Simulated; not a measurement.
**Run report: Zn$_{16}$HO$_{16}$, geometry relaxation (part 2 of 6)**

Zn$_{16}$HO$_{16}$ (slab, 33 atoms in the cell); DFT PBE+D3(BJ), scalar-relativistic, plane waves, PAW, spin-polarised; cutoff 420 eV, 6×6×1 k-mesh, Gaussian smearing of 0.05 eV, collinear spins. The structure derives from an entry of the Crystallography Open Database. The input holds or restrains some coordinates.

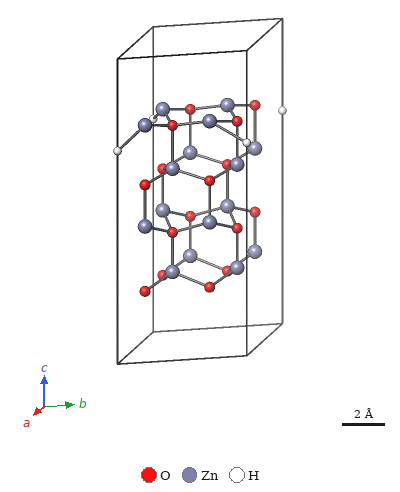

Figure 1. The geometry at step 1 of the log (ball-and-stick view of the cell of the calculation, with the vacuum cut short, seen slightly off an axis).

### The program's output, continued
```
SCF iter   1: F=—  HF=-62232.290498 eV  |F-HF|=—  |Δ(HF+E_count)|=         —  Δρ=4.76e-2 (↑4.76e-2 ↓4.64e-2)  dr2=1.35e2  dr2_m=3.90e-2  M=1.000 μB ∫|m|=1.007 μB  β_m=0.30  ethr=3.10e-3  p=0.000 e·Å  D=2.73e-7 V/Å  ΔV_dip=-0.00 eV  dr2_dipole=2.17e1  V_vac-E_F(+/−)=7.14/7.14 eV  ⟨swp⟩=6.9  Hψ=11028  notcnv=0  defer=123
efield: sawtooth ramp at fractional position 0.9107 (placed from the atoms, in the widest stretch of the axis that holds none; the zero of the levels goes with the place), width 0.1000; the density the first Hamiltonian is built on has a dipole p = 0.000 e·Å; the dipole correction subtracts the counter field D = 2.73e-7 V/Å, which shifts the + side's vacuum level by -0.00 eV against the − side's; the planar-averaged density in the ramp window peaks in size at 3.0e-6 e/Å³
preconditioner: auto → Resta (q_TF=auto, 2.215 Å⁻¹)  ε∞=3.7  [insulator: Δε(μ)=0.536 eV  Ē_g=12.062 eV  σ=0.050 eV  W_gap=1.00  n_scr=174 (ndim 8)  ℏωp=19.9 eV  f_vac=0.586  D(μ)=0.00/eV (n_scr^D=0)  ε∞_Penn≈3.7  vacuum switching on, ρ_ref=1.1e-2 e/Å³]
spin=Collinear: Resta preconditioning applied to the charge; magnetization (m = ρ↑ − ρ↓) channel mixes plain (no charge-response kernel on spin).
SCF iter   2: F=—  HF=-62206.970447 eV  |F-HF|=—  |Δ(HF+E_count)|=    2.53e1  Δρ=2.60e-2 (↑2.41e-2 ↓2.60e-2)  dr2=1.59e2  dr2_m=1.39e-1  M=0.064 μB ∫|m|=0.474 μB  β_m=0.30  ethr=3.10e-3  p=1.359 e·Å  D=2.43e-1 V/Å  ΔV_dip=-6.70 eV  dr2_dipole=7.01e1  V_vac-E_F(+/−)=1.77/8.47 eV  ⟨swp⟩=4.0  Hψ=5164  notcnv=0  defer=391  κ⁻¹=1.0e0(r=1)
preconditioner: auto → LDOS  [metal: Δε(μ)=0.047 eV  Ē_g=11.202 eV  σ=0.050 eV  W_gap=0.45  n_scr=174 (ndim 8)  ℏωp=19.9 eV  f_vac=0.589  D(μ)=14.08/eV (n_scr^D=66)]
spin=Collinear: LDOS preconditioning applied to the charge; magnetization (m = ρ↑ − ρ↓) channel mixes plain (no charge-response kernel on spin).
SCF iter   3: F=—  HF=-62205.678154 eV  |F-HF|=—  |Δ(HF+E_count)|=    1.29e0  Δρ=1.82e-2 (↑1.82e-2 ↓1.78e-2)  dr2=3.37e1  dr2_m=2.42e-2  M=0.763 μB ∫|m|=0.820 μB  β_m=0.30  ethr=3.10e-3  p=0.537 e·Å  D=9.62e-2 V/Å  ΔV_dip=-2.65 eV  dr2_dipole=1.14e1  V_vac-E_F(+/−)=5.36/8.01 eV  ⟨swp⟩=2.9  Hψ=4860  notcnv=0  defer=371  κ⁻¹=2.4e-2(r=2)
SCF iter   4: F=—  HF=-62201.742841 eV  |F-HF|=—  |Δ(HF+E_count)|=    3.94e0  Δρ=1.09e-2 (↑9.74e-3 ↓1.09e-2)  dr2=4.06e0  dr2_m=3.88e-2  M=0.266 μB ∫|m|=0.472 μB  β_m=0.30  ethr=3.10e-3  p=0.964 e·Å  D=1.73e-1 V/Å  ΔV_dip=-4.76 eV  dr2_dipole=8.33e-2  V_vac-E_F(+/−)=3.21/7.96 eV  ⟨swp⟩=2.0  Hψ=3646  notcnv=0  defer=386  κ⁻¹=9.6e-4(r=3)
SCF iter   5: F=—  HF=-62201.159778 eV  |F-HF|=—  |Δ(HF+E_count)|=   5.83e-1  Δρ=6.73e-3 (↑5.89e-3 ↓6.73e-3)  dr2=2.03e0  dr2_m=1.41e-2  M=0.483 μB ∫|m|=0.583 μB  β_m=0.30  ethr=1.41e-3  p=1.085 e·Å  D=1.94e-1 V/Å  ΔV_dip=-5.35 eV  dr2_dipole=2.24e-1  V_vac-E_F(+/−)=2.70/8.05 eV  ⟨swp⟩=2.4  Hψ=2968  notcnv=0  defer=376  κ⁻¹=6.0e-4(r=4)
SCF iter   6: F=—  HF=-62200.928706 eV  |F-HF|=—  |Δ(HF+E_count)|=   2.31e-1  Δρ=3.88e-3 (↑3.48e-3 ↓3.88e-3)  dr2=5.63e-1  dr2_m=6.83e-3  M=0.382 μB ∫|m|=0.520 μB  β_m=0.30  ethr=7.04e-4  p=1.117 e·Å  D=2.00e-1 V/Å  ΔV_dip=-5.51 eV  dr2_dipole=8.22e-2  V_vac-E_F(+/−)=2.48/7.99 eV  ⟨swp⟩=2.4  Hψ=2369  notcnv=0  defer=376  κ⁻¹=4.7e-5(r=5)
SCF iter   7: F=—  HF=-62200.913221 eV  |F-HF|=—  |Δ(HF+E_count)|=   1.55e-2  Δρ=2.57e-3 (↑2.57e-3 ↓2.55e-3)  dr2=2.68e-1  dr2_m=1.18e-2  M=0.171 μB ∫|m|=0.414 μB  β_m=0.30  ethr=1.95e-4  p=1.098 e·Å  D=1.97e-1 V/Å  ΔV_dip=-5.41 eV  dr2_dipole=8.37e-2  V_vac-E_F(+/−)=2.58/8.00 eV  ⟨swp⟩=2.5  Hψ=3777  notcnv=0  defer=368  κ⁻¹=8.6e-6(r=6)
SCF iter   8: F=—  HF=-62200.927492 eV  |F-HF|=—  |Δ(HF+E_count)|=   1.43e-2  Δρ=1.33e-3 (↑1.20e-3 ↓1.33e-3)  dr2=3.00e-1  dr2_m=3.62e-3  M=0.399 μB ∫|m|=0.506 μB  β_m=1.00  ethr=9.28e-5  p=1.147 e·Å  D=2.05e-1 V/Å  ΔV_dip=-5.66 eV  dr2_dipole=1.46e-1  V_vac-E_F(+/−)=2.38/8.03 eV  ⟨swp⟩=2.5  Hψ=3285  notcnv=0  defer=368  κ⁻¹=2.6e-6(r=7)
SCF iter   9: F=—  HF=-62200.936739 eV  |F-HF|=—  |Δ(HF+E_count)|=   9.25e-3  Δρ=1.03e-3 (↑1.03e-3 ↓7.83e-4)  dr2=6.47e-2  dr2_m=4.63e-3  M=0.197 μB ∫|m|=0.357 μB  β_m=0.30  ethr=9.28e-5  p=1.122 e·Å  D=2.01e-1 V/Å  ΔV_dip=-5.53 eV  dr2_dipole=3.25e-2  V_vac-E_F(+/−)=2.48/8.01 eV  ⟨swp⟩=2.0  Hψ=2979  notcnv=0  defer=368  κ⁻¹=2.5e-6(r=8)
SCF iter  10: F=—  HF=-62200.938194 eV  |F-HF|=—  |Δ(HF+E_count)|=   1.46e-3  Δρ=5.83e-4 (↑5.83e-4 ↓4.44e-4)  dr2=4.27e-3  dr2_m=2.13e-3  M=0.239 μB ∫|m|=0.369 μB  β_m=1.09  ethr=2.24e-5  p=1.136 e·Å  D=2.04e-1 V/Å  ΔV_dip=-5.60 eV  dr2_dipole=1.95e-3  V_vac-E_F(+/−)=2.42/8.02 eV  ⟨swp⟩=2.0  Hψ=3721  notcnv=0  defer=368
Mixer restart at iter 10: flushing history
spin-set hold released at iteration 10 (site moments contracting): the magnetisation degrees of freedom join the quasi-Newton model from the next iteration; the mixer history was flushed
SCF iter  11: F=—  HF=-62200.942746 eV  |F-HF|=—  |Δ(HF+E_count)|=   4.55e-3  Δρ=4.08e-4 (↑4.08e-4 ↓3.30e-4)  dr2=2.04e-2  dr2_m=7.50e-4  M=0.211 μB ∫|m|=0.318 μB  β_m=0.30  ethr=1.48e-6  p=1.138 e·Å  D=2.04e-1 V/Å  ΔV_dip=-5.61 eV  dr2_dipole=1.09e-2  V_vac-E_F(+/−)=2.41/8.02 eV  ⟨swp⟩=2.5  Hψ=4289  notcnv=0  defer=368
density mixer auto → msr1: a metal under ldos (density of states about μ 0.66 of a free-electron gas's, 174 screened modes)
SCF iter  12: F=—  HF=-62200.941919 eV  |F-HF|=—  |Δ(HF+E_count)|=   8.27e-4  Δρ=4.06e-4 (↑4.06e-4 ↓3.22e-4)  dr2=7.16e-3  dr2_m=9.93e-4  M=0.228 μB ∫|m|=0.338 μB  β_m=0.22  ethr=1.48e-6  p=1.139 e·Å  D=2.04e-1 V/Å  ΔV_dip=-5.62 eV  dr2_dipole=3.75e-3  V_vac-E_F(+/−)=2.41/8.03 eV  ⟨swp⟩=2.0  Hψ=3856  notcnv=0  defer=368
SCF iter  13: F=—  HF=-62200.943001 eV  |F-HF|=—  |Δ(HF+E_count)|=   1.08e-3  Δρ=2.61e-4 (↑2.51e-4 ↓2.61e-4)  dr2=1.99e-4  dr2_m=5.78e-4  M=0.247 μB ∫|m|=0.344 μB  β_m=0.28  ethr=1.48e-6  p=1.144 e·Å  D=2.05e-1 V/Å  ΔV_dip=-5.64 eV  dr2_dipole=4.82e-5  V_vac-E_F(+/−)=2.39/8.03 eV  ⟨swp⟩=2.0  Hψ=3939  notcnv=0  defer=368
SCF iter  14: F=—  HF=-62200.944432 eV  |F-HF|=—  |Δ(HF+E_count)|=   1.43e-3  Δρ=1.80e-4 (↑1.54e-4 ↓1.80e-4)  dr2=2.37e-4  dr2_m=2.37e-4  M=0.229 μB ∫|m|=0.314 μB  β_m=0.49  ethr=6.89e-8  p=1.146 e·Å  D=2.05e-1 V/Å  ΔV_dip=-5.65 eV  dr2_dipole=9.80e-5  V_vac-E_F(+/−)=2.38/8.03 eV  ⟨swp⟩=3.5  Hψ=5658  notcnv=0  defer=368
SCF iter  15: F=—  HF=-62200.945461 eV  |F-HF|=—  |Δ(HF+E_count)|=   1.03e-3  Δρ=8.11e-5 (↑4.87e-5 ↓8.11e-5)  dr2=6.56e-4  dr2_m=1.17e-5  M=0.201 μB ∫|m|=0.268 μB  β_m=0.60  ethr=6.89e-8  p=1.150 e·Å  D=2.06e-1 V/Å  ΔV_dip=-5.67 eV  dr2_dipole=2.59e-4  V_vac-E_F(+/−)=2.37/8.04 eV  ⟨swp⟩=3.6  Hψ=5995  notcnv=0  defer=368
SCF iter  16: F=—  HF=-62200.945536 eV  |F-HF|=—  |Δ(HF+E_count)|=   7.49e-5  Δρ=5.72e-5 (↑4.49e-5 ↓5.72e-5)  dr2=1.74e-4  dr2_m=4.75e-6  M=0.188 μB ∫|m|=0.254 μB  β_m=0.52  ethr=6.89e-8  p=1.150 e·Å  D=2.06e-1 V/Å  ΔV_dip=-5.67 eV  dr2_dipole=2.64e-5  V_vac-E_F(+/−)=2.37/8.04 eV  ⟨swp⟩=2.1  Hψ=4278  notcnv=0  defer=368
SCF iter  17: F=—  HF=-62200.945557 eV  |F-HF|=—  |Δ(HF+E_count)|=   2.14e-5  Δρ=2.46e-5 (↑2.46e-5 ↓2.19e-5)  dr2=3.56e-5  dr2_m=1.18e-6  M=0.171 μB ∫|m|=0.236 μB  β_m=0.53  ethr=6.02e-8  p=1.150 e·Å  D=2.06e-1 V/Å  ΔV_dip=-5.67 eV  dr2_dipole=9.21e-6  V_vac-E_F(+/−)=2.36/8.04 eV  ⟨swp⟩=2.9  Hψ=4147  notcnv=0  defer=368
SCF iter  18: F=—  HF=-62200.945559 eV  |F-HF|=—  |Δ(HF+E_count)|=   1.18e-6  Δρ=1.46e-5 (↑1.46e-5 ↓1.44e-5)  dr2=1.93e-5  dr2_m=9.35e-7  M=0.165 μB ∫|m|=0.232 μB  β_m=0.64  ethr=7.79e-9  p=1.151 e·Å  D=2.06e-1 V/Å  ΔV_dip=-5.67 eV  dr2_dipole=9.42e-6  V_vac-E_F(+/−)=2.36/8.04 eV  ⟨swp⟩=31.3  Hψ=33223  notcnv=0
SCF iter  19: F=—  HF=-62200.945560 eV  |F-HF|=—  |Δ(HF+E_count)|=   1.52e-6  Δρ=1.45e-5 (↑8.60e-6 ↓1.45e-5)  dr2=1.26e-5  dr2_m=7.49e-7  M=0.164 μB ∫|m|=0.233 μB  β_m=0.67  ethr=6.69e-9  p=1.151 e·Å  D=2.06e-1 V/Å  ΔV_dip=-5.67 eV  dr2_dipole=6.56e-6  V_vac-E_F(+/−)=2.36/8.04 eV  ⟨swp⟩=14.6  Hψ=22931  notcnv=0
SCF iter  20: F=—  HF=-62200.945562 eV  |F-HF|=—  |Δ(HF+E_count)|=   1.55e-6  Δρ=1.13e-5 (↑7.03e-6 ↓1.13e-5)  dr2=3.67e-6  dr2_m=6.83e-7  M=0.165 μB ∫|m|=0.238 μB  β_m=0.84  ethr=4.37e-9  p=1.151 e·Å  D=2.06e-1 V/Å  ΔV_dip=-5.67 eV  dr2_dipole=1.94e-6  V_vac-E_F(+/−)=2.36/8.04 eV  ⟨swp⟩=15.3  Hψ=23104  notcnv=0
SCF iter  21: F=—  HF=-62200.945563 eV  |F-HF|=—  |Δ(HF+E_count)|=   1.12e-6  Δρ=1.17e-5 (↑1.17e-5 ↓8.92e-6)  dr2=2.32e-6  dr2_m=7.80e-7  M=0.164 μB ∫|m|=0.244 μB  β_m=0.92  ethr=1.27e-9  p=1.151 e·Å  D=2.06e-1 V/Å  ΔV_dip=-5.67 eV  dr2_dipole=8.45e-7  V_vac-E_F(+/−)=2.36/8.04 eV  ⟨swp⟩=14.4  Hψ=22603  notcnv=0
SCF iter  22: F=—  HF=-62200.945564 eV  |F-HF|=—  |Δ(HF+E_count)|=   1.35e-6  Δρ=1.28e-5 (↑1.28e-5 ↓1.03e-5)  dr2=4.14e-6  dr2_m=8.97e-7  M=0.161 μB ∫|m|=0.249 μB  β_m=0.96  ethr=8.02e-10  p=1.151 e·Å  D=2.06e-1 V/Å  ΔV_dip=-5.67 eV  dr2_dipole=1.75e-6  V_vac-E_F(+/−)=2.36/8.04 eV  ⟨swp⟩=13.4  Hψ=22762  notcnv=0
SCF iter  23: F=-62200.945540 eV  HF=-62200.945567 eV  |F-HF|=2.64e-5  |Δ(HF+E_count)|=   2.79e-6  Δρ=1.76e-5 (↑1.76e-5 ↓8.97e-6)  dr2=1.80e-5  dr2_m=1.38e-6  M=0.153 μB ∫|m|=0.263 μB  β_m=0.98  ethr=8.02e-10  p=1.151 e·Å  D=2.06e-1 V/Å  ΔV_dip=-5.68 eV  dr2_dipole=9.40e-6  V_vac-E_F(+/−)=2.36/8.04 eV  ⟨swp⟩=14.7  Hψ=26448  notcnv=0  recentre
SCF iter  24: F=-62200.945568 eV  HF=-62200.945568 eV  |F-HF|=4.07e-7  |Δ(HF+E_count)|=   1.32e-6  Δρ=1.40e-5 (↑1.40e-5 ↓1.29e-5)  dr2=1.09e-6  dr2_m=1.44e-6  M=0.146 μB ∫|m|=0.258 μB  β_m=0.65  ethr=8.02e-10  p=1.151 e·Å  D=2.06e-1 V/Å  ΔV_dip=-5.68 eV  dr2_dipole=4.54e-8  V_vac-E_F(+/−)=2.36/8.04 eV  ⟨swp⟩=15.1  Hψ=26681  notcnv=0
SCF iter  25: F=-62200.945572 eV  HF=-62200.945575 eV  |F-HF|=2.23e-6  |Δ(HF+E_count)|=   6.54e-6  Δρ=1.80e-5 (↑1.37e-5 ↓1.80e-5)  dr2=2.89e-6  dr2_m=2.01e-6  M=0.131 μB ∫|m|=0.273 μB  β_m=0.85  ethr=3.79e-10  p=1.151 e·Å  D=2.06e-1 V/Å  ΔV_dip=-5.68 eV  dr2_dipole=3.26e-7  V_vac-E_F(+/−)=2.36/8.04 eV  ⟨swp⟩=13.9  Hψ=26910  notcnv=0
SCF iter  26: F=-62200.945570 eV  HF=-62200.945589 eV  |F-HF|=1.88e-5  |Δ(HF+E_count)|=   1.43e-5  Δρ=2.15e-5 (↑1.06e-5 ↓2.15e-5)  dr2=1.44e-5  dr2_m=2.01e-6  M=0.103 μB ∫|m|=0.303 μB  β_m=0.90  ethr=3.79e-10  p=1.151 e·Å  D=2.06e-1 V/Å  ΔV_dip=-5.68 eV  dr2_dipole=5.73e-6  V_vac-E_F(+/−)=2.36/8.04 eV  ⟨swp⟩=15.1  Hψ=28086  notcnv=0  recentre
SCF iter  27: F=-62200.945580 eV  HF=-62200.945589 eV  |F-HF|=8.88e-6  |Δ(HF+E_count)|=   1.39e-7  Δρ=1.79e-5 (↑1.18e-5 ↓1.79e-5)  dr2=7.04e-6  dr2_m=1.88e-6  M=0.104 μB ∫|m|=0.304 μB  β_m=1.00  ethr=3.79e-10  p=1.151 e·Å  D=2.06e-1 V/Å  ΔV_dip=-5.68 eV  dr2_dipole=3.07e-6  V_vac-E_F(+/−)=2.36/8.04 eV  ⟨swp⟩=12.7  Hψ=22113  notcnv=0
SCF iter  28: F=-62200.945410 eV  HF=-62200.945595 eV  |F-HF|=1.85e-4  |Δ(HF+E_count)|=   6.28e-6  Δρ=3.02e-5 (↑3.02e-5 ↓9.19e-6)  dr2=1.27e-4  dr2_m=1.53e-6  M=0.057 μB ∫|m|=0.359 μB  β_m=1.00  ethr=3.79e-10  p=1.151 e·Å  D=2.06e-1 V/Å  ΔV_dip=-5.68 eV  dr2_dipole=6.18e-5  V_vac-E_F(+/−)=2.36/8.04 eV  ⟨swp⟩=16.0  Hψ=29033  notcnv=0  recentre
SCF iter  29: F=-62200.945578 eV  HF=-62200.945593 eV  |F-HF|=1.49e-5  |Δ(HF+E_count)|=   2.24e-6  Δρ=2.25e-5 (↑1.63e-5 ↓2.25e-5)  dr2=1.24e-5  dr2_m=1.62e-6  M=0.100 μB ∫|m|=0.309 μB  β_m=1.00  ethr=3.79e-10  p=1.151 e·Å  D=2.06e-1 V/Å  ΔV_dip=-5.68 eV  dr2_dipole=2.70e-6  V_vac-E_F(+/−)=2.36/8.04 eV  ⟨swp⟩=11.7  Hψ=26307  notcnv=0
SCF iter  30: F=-62200.945559 eV  HF=-62200.945600 eV  |F-HF|=4.08e-5  |Δ(HF+E_count)|=   7.18e-6  Δρ=1.61e-5 (↑1.47e-5 ↓1.61e-5)  dr2=3.00e-5  dr2_m=1.09e-7  M=0.077 μB ∫|m|=0.341 μB  β_m=1.00  ethr=3.79e-10  p=1.151 e·Å  D=2.06e-1 V/Å  ΔV_dip=-5.68 eV  dr2_dipole=1.11e-5  V_vac-E_F(+/−)=2.36/8.04 eV  ⟨swp⟩=15.8  Hψ=28340  notcnv=0  recentre
SCF iter  31: F=-62200.945576 eV  HF=-62200.945602 eV  |F-HF|=2.60e-5  |Δ(HF+E_count)|=   2.21e-6  Δρ=2.80e-5 (↑2.80e-5 ↓2.49e-5)  dr2=2.64e-5  dr2_m=3.09e-7  M=0.086 μB ∫|m|=0.331 μB  β_m=0.71  ethr=3.79e-10  p=1.151 e·Å  D=2.06e-1 V/Å  ΔV_dip=-5.68 eV  dr2_dipole=1.64e-7  V_vac-E_F(+/−)=2.36/8.04 eV  ⟨swp⟩=3.3  Hψ=6090  notcnv=0
SCF iter  32: F=-62200.945594 eV  HF=-62200.945597 eV  |F-HF|=2.83e-6  |Δ(HF+E_count)|=   5.47e-6  Δρ=8.98e-6 (↑8.98e-6 ↓8.01e-6)  dr2=2.77e-6  dr2_m=4.06e-7  M=0.072 μB ∫|m|=0.351 μB  β_m=0.59  ethr=3.79e-10  p=1.151 e·Å  D=2.06e-1 V/Å  ΔV_dip=-5.68 eV  dr2_dipole=1.05e-6  V_vac-E_F(+/−)=2.36/8.04 eV  ⟨swp⟩=11.4  Hψ=24546  notcnv=0
SCF iter  33: F=-62200.945597 eV  HF=-62200.945598 eV  |F-HF|=2.75e-7  |Δ(HF+E_count)|=   7.37e-7  Δρ=4.88e-6 (↑3.92e-6 ↓4.88e-6)  dr2=6.53e-7  dr2_m=1.39e-7  M=0.076 μB ∫|m|=0.346 μB  β_m=0.80  ethr=3.79e-10  p=1.151 e·Å  D=2.06e-1 V/Å  ΔV_dip=-5.68 eV  dr2_dipole=3.19e-7  V_vac-E_F(+/−)=2.36/8.04 eV  ⟨swp⟩=13.1  Hψ=22656  notcnv=0
SCF iter  34: F=-62200.945598 eV  HF=-62200.945598 eV  |F-HF|=3.25e-9  |Δ(HF+E_count)|=   5.92e-7  Δρ=3.95e-6 (↑3.80e-6 ↓3.95e-6)  dr2=2.67e-7  dr2_m=9.54e-8  M=0.081 μB ∫|m|=0.338 μB  β_m=0.81  ethr=2.26e-10  p=1.151 e·Å  D=2.06e-1 V/Å  ΔV_dip=-5.68 eV  dr2_dipole=3.59e-8  V_vac-E_F(+/−)=2.36/8.04 eV  ⟨swp⟩=14.4  Hψ=23250  notcnv=0
SCF iter  35: F=-62200.945599 eV  HF=-62200.945599 eV  |F-HF|=1.48e-7  |Δ(HF+E_count)|=   3.98e-7  Δρ=2.91e-6 (↑2.91e-6 ↓2.72e-6)  dr2=1.58e-7  dr2_m=6.04e-8  M=0.081 μB ∫|m|=0.337 μB  ethr=9.24e-11  p=1.151 e·Å  D=2.06e-1 V/Å  ΔV_dip=-5.68 eV  dr2_dipole=5.35e-8  V_vac-E_F(+/−)=2.36/8.04 eV  ⟨swp⟩=13.5  Hψ=20812  notcnv=0
at 6 of the mixer's solves, the last at iteration 27, it left a direction of its history that read negative out of its fit and stepped the other way along it
SCF 1 converged in 35 iterations: F = -62200.945599 eV  dr2 = 1.58e-7
  greatest PAW one-centre occupation: 0.988 electrons in one spin orbital (limit 2), on the Zn atom at site 14 (counted from 0), in its partial waves of l = 2
relax step   1: F+E_penalty+E_count = -62200.94559861 eV  Δ(F+E_penalty+E_count) = +0.000e0 eV  max|allowed force component| = 1.348e0 eV/Å  Δτ_max = 0.0000 Å  (35 SCF iters, dr2 threshold 2.25e-5 eV, accepted)
Initial density: handed on by an earlier stage of this run
Starting moments: Σ|m| = 1 μB on 1 of 33 sites; this step starts from the density that it was given
Initial wavefunctions: those handed on with the density
iter 1 solved again at ethr=1.95e-4 eV; its pass at ethr=3.10e-3 eV (dr2=5.63e-1 eV) is discarded
```

The PBE+D3(BJ) relaxation behind this (33 atoms in its input) took 22 min (wall time) on 8 threads of Intel Xeon Platinum 8259CL (Skylake/Cascade Lake), with a peak memory of 6.8 GiB. Command: `dft run input.yaml --threads 8 --pin off --max-ram 22528MiB --backend cpu --events-out ev --progress --plain --runs-dir out`. The host was shared, and the program was a development build.
